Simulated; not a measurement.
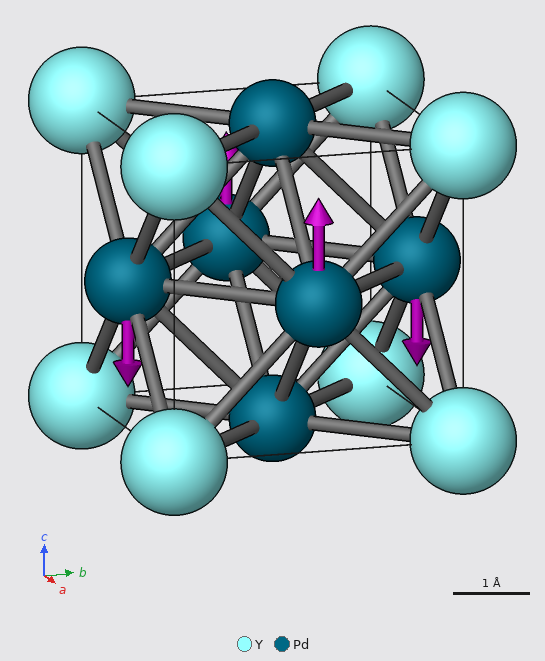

One vibrational mode of a crystal of YPd₃ at the zone centre. Displacements are drawn as purple arrows; their common scale and sign are arbitrary. The picture is a ball-and-stick view of the cell of the calculation, seen slightly off an axis.

Level of theory: DFT LDA, scalar-relativistic, plane waves, PAW. (plane-wave cutoff 420 eV; k-point mesh 10 × 10 × 10; occupations fermi dirac; smearing width 0.15 eV; no spin polarisation)

The frequencies depend somewhat on the k-mesh and the smearing.

Question: Give the symmetry, activity and frequency of this mode.

Answer: This is the T₂u mode (triply degenerate; one member of the set is drawn) at 143 cm⁻¹, optical level 2 of 3, counted from below, silent by symmetry (neither infrared- nor Raman-active). The Y atoms stay at rest; atoms of one kind move against one another, with no net shift of their sublattice.

Timing: a run of the LDA phonon calculation behind this took 4 min of wall time on one thread of Arm Neoverse V1, with a peak memory of 1.6 GiB. The host was shared with other jobs. The program was a development build.
